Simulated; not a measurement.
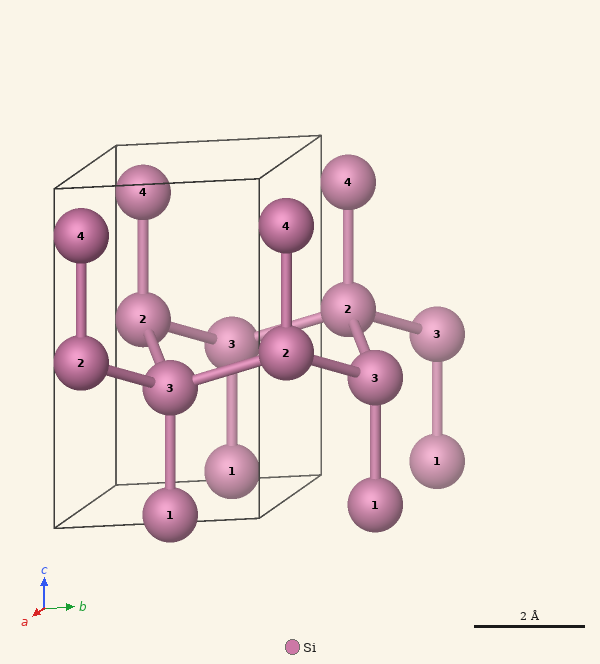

This is solid Si (set up in P6_3/mmc). Style: ball-and-stick. Shown: the cell of the calculation, repeated 2 × 2 × 1 with one cell outlined, slightly off an axis.

Computed with DFT PBE, scalar-relativistic, plane waves, PAW. Set-up: plane-wave cutoff 420 eV; k-point mesh 12 × 12 × 6; occupations gaussian; no spin polarisation. Smearing widths differ between the runs.

Change: Every silicon atom is replaced by lead, which gives Pb. Cell and atoms are relaxed again (to zero pressure within 0.1 GPa, forces under 0.01 eV/Å).

Input
```yaml
crystal:
  lattice:
    - [4.9343100338, 0.0, 0.0]
    - [-2.4671550169, 4.2732378394, 0.0]
    - [0.0, 0.0, 8.2810842734]
  atoms:
    - { symbol: Pb, position: [0.3333333333, 0.6666666667, 0.0640678962] }
    - { symbol: Pb, position: [0.6666666667, 0.3333333333, 0.5640678962] }
    - { symbol: Pb, position: [0.3333333333, 0.6666666667, 0.4359321038] }
    - { symbol: Pb, position: [0.6666666667, 0.3333333333, 0.9359321038] }
basis:
  ecutwfc: 420
kpoints:
  mp_grid: { grid: [12, 12, 6] }
hamiltonian:
  xc: pbe
scf:
  occupations: { method: gaussian, width: 0.1 }
output:
  forces: true
  stress: true
  eigenvalues: true
relax:
  adjacent_minimum: "off"
  f_tol: 0.01
  max_steps: 60
  cell: { stress_tol: 0.1 }
```

Launched with:
```bash
dft run input.yaml --threads 1 --pin off --max-ram 2560MiB --backend cpu --events-out ev --progress --plain --runs-dir out
```

What is the effect?

The volume per atom goes from 20.44 to 44.04 Å³. The volume changes by +115.4 %, with a = b 3.851 → 4.979 Å (+29.3 %), c 6.365 → 8.206 Å (+28.9 %). The space group stays P6_3/mmc (No. 194).

The changed structure in the same view:

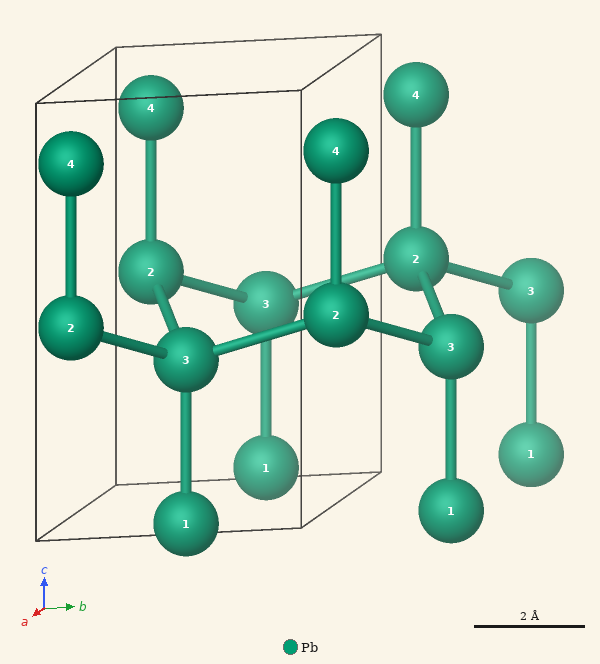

Timing: of two of the runs behind this (PBE cell relaxation; inputs of 4 atoms), the shorter took 12 s of wall time and the longer 55 s, on one thread of Intel Xeon 6975P-C (Granite Rapids). The hosts were shared, so the times are rough. The program was a development build.
